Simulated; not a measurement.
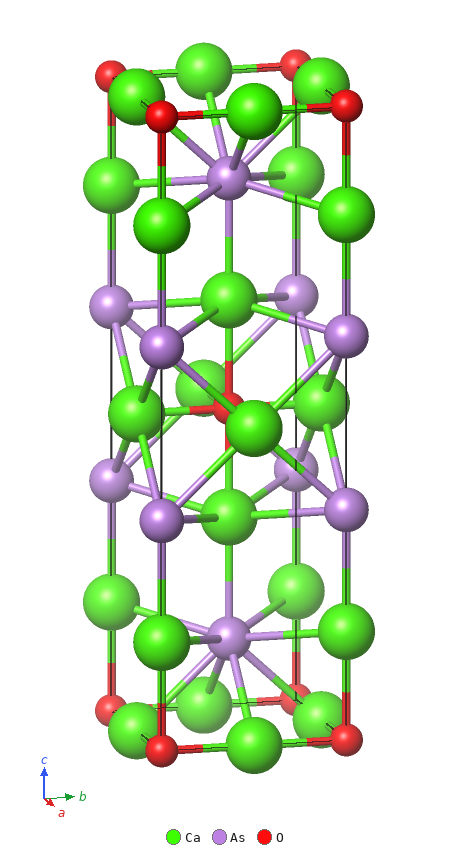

Ball-and-stick drawing of the structure, looking slightly off an axis. The outline marks the conventional unit cell.

Ca₄As₂O, space group I4/mmm (No. 139), a = 4.534 Å, b = 4.534 Å, c = 15.391 Å, α = 90.00°, β = 90.00°, γ = 90.00°. Starting structure: a structure listed in the Materials Project. Earlier steps of the study, as a rule a relaxation of our own, may have changed the cell and positions, so they can lie some per cent off the listed ones. It was run through an electronic-structure code as a DFT input.

This one geometry was computed with an electronic-structure code (DFT, plane waves, PAW) at five levels of theory: HSE06, PBE, r2SCAN, PBE0 and PBE with spin-orbit coupling. It was relaxed beforehand with r2SCAN.

How does the band gap change with the level of theory?

Answer. PBE with spin-orbit coupling: a gap of 1.12 eV, indirect; PBE: a gap of 1.19 eV, indirect; r2SCAN: a gap of 1.58 eV, indirect; HSE06: a gap of 1.95 eV, indirect; PBE0: a gap of 2.60 eV, indirect.

Collect the results in a table.

Answer.
| level | cutoff (eV) | k-mesh of the run's cell | gap (eV) | pressure (GPa) |
| --- | --- | --- | --- | --- |
| HSE06 | 420 | 4×4×4 | 1.95 | 0.3 |
| PBE | 420 | 8×8×8 | 1.19 | 1.0 |
| r2SCAN | 500 | 8×8×8 | 1.58 | 0.0 |
| PBE0 | 420 | 4×4×4 | 2.60 | 0.3 |
| PBE with spin-orbit coupling | 420 | 8×8×8 | 1.12 | 1.0 |

Gaps are taken on the k-mesh or band path of each run.

Time and hardware: 5 timed runs behind this (inputs of 7 atoms) needed 11 s to 2.7 min of wall time each (median 78 s), on 4 threads of Arm Neoverse V1. Of these: PBE band structure, 11 s; r2SCAN single point, 20 s; HSE06 single point, 2.3 min; PBE0 single point, 2.7 min. Each time covers all that its run computed. The hosts were shared with other jobs. The program was a development build.
